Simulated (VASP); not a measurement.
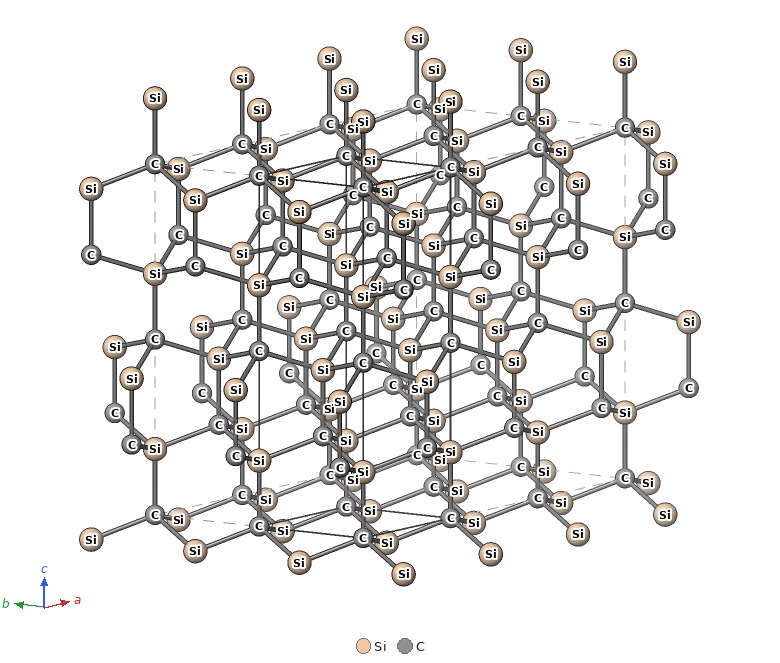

System SiC (space group P6_3mc, No. 186); source of the atomic positions: coordinates from a relaxation with VASP 6.6.1, VASP Kohn-Sham DFT of a periodic cell, PBE, VASP PAW PBE potentials, minimal.

Bonds are taken as C–Si below 2.1 Å; no other contact counts. The graph is simplified in the usual way: terminal and isolated atoms are pruned, two-connected atoms become edges.

### What kind of net remains, and which atoms are its nodes?

A binodal (4,4)-connected, three-periodic net: Si(2b) and C(2b) are 4-connected nodes; Si(2a) and C(2a) are 4-connected nodes, in the ratio 1:1.

### Is the net interpenetrated?

It is a single net, without interpenetration.

### How many nodes does the smallest cycle have?

Six.

The simplified net, drawn on the atoms' positions. Nodes are coloured by topological kind. Short stubs are edges that leave the cut-out.

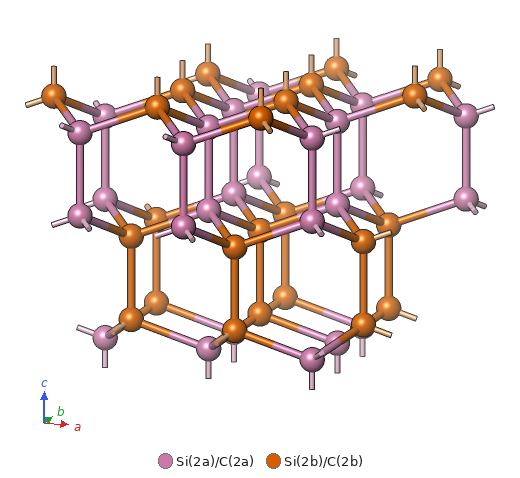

Run time: the PBE cell relaxation behind this (8 atoms in its input) needed 72 s on one MPI rank of Intel Xeon 6975P-C (Granite Rapids). Command: `mpirun -np 1 vasp_std > vasp.out`. The host was shared with other jobs, which can slow a run.
